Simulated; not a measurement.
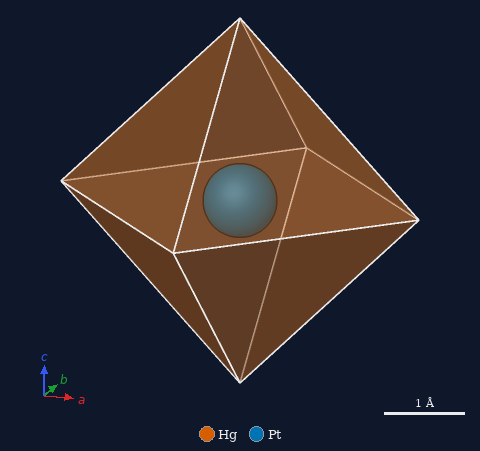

Voronoi–Dirichlet polyhedron, computed geometrically; every face belongs to one neighbour and no atomic radii are used. Central atom: Pt (2a) in Hg4Pt; faces take the colour of the neighbour behind them. Origin: a calculation's input that goes back to an entry of the Crystallography Open Database (an earlier step may have relaxed or displaced it).

Hg4Pt, space group Im-3m (No. 229), a = 6.367 Å, b = 6.367 Å, c = 6.367 Å, α = 90.00°, β = 90.00°, γ = 90.00°

```json
{"site": "Hg", "Wyckoff": "8c", "x": "0.2500", "y": "0.2500", "z": "0.2500"}
{"site": "Pt", "Wyckoff": "2a", "x": "0.0000", "y": "0.0000", "z": "0.0000"}
```

What is the volume of this Voronoi cell?

Answer. 18.1 Å³, against a mean of 25.8 Å³ per atom in this structure.

How many faces does the cell have, and of which kinds?

Answer. 8 faces, index ⟨8,0,0,0⟩: an octahedron.

Tabulate the neighbours by distance and solid angle.

Answer.
| neighbour | faces | distance (Å) | solid angle (% of sphere) |
| --- | --- | --- | --- |
| Hg | 8 | 2.76 | 100.0 |

The PBE single point behind this (5 atoms in its input) needed 82 s of wall time on one thread of Arm Neoverse V1. The command was `dft run input.yaml --threads 1 --pin off --max-ram 2560MiB --backend cpu --events-out ev --progress --plain --runs-dir out`. The host was shared, so the time is rough. The program was a development build.
